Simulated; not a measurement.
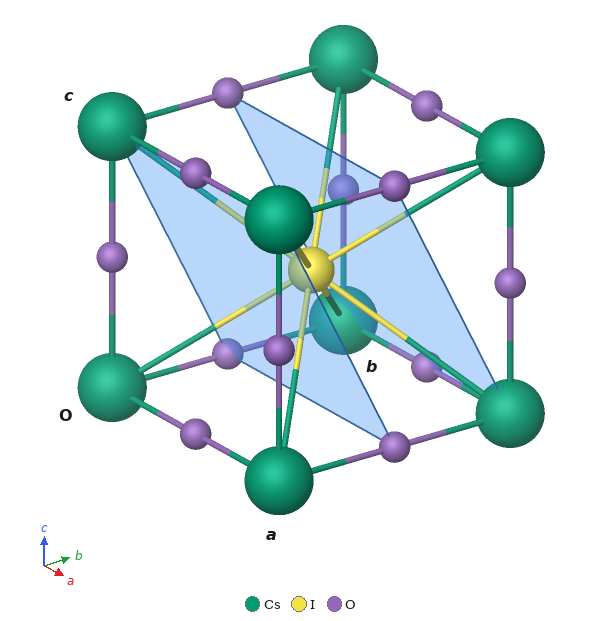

Every member of one family of equally spaced planes, hx + ky + lz = a whole number, that cuts the unit cell is shaded (one member passes through the origin O, touching the cell only at an edge or corner). Crystal: CsIO3, the end point of a relaxation with DFT, PBE, plane waves, PAW. Symmetry computed with spglib at a tolerance of 0.002 Å; standard conventional cell.

a = 4.577 Å, b = 4.577 Å, c = 4.577 Å, α = 90.00°, β = 90.00°, γ = 90.00°.

Index the planes.

Answer. (0 2 1); the opposite sign names the same planes. The member next to the origin meets the axes a never, b at 1/2, c at 1.

What is the spacing?

Answer. d = 2.047 Å.

Which atoms of the cell lie in these planes (within 0.03 Å)?

Answer. The Cs atom, 2 of the 3 O.

The space group is Pm-3m, No. 221. How many reflections hkl are equivalent to this one (itself included), and does it occur?

Answer. 24 reflections are equivalent in the Laue class m-3m. The space group allows the reflection.

Cost: the PBE relaxation behind this (5 atoms in its input) took 6.8 s of wall time on 2 threads of AMD EPYC 7R13 (Zen 3), with a peak memory of 0.62 GiB. The host was shared, so the time is rough. The program was a development build.
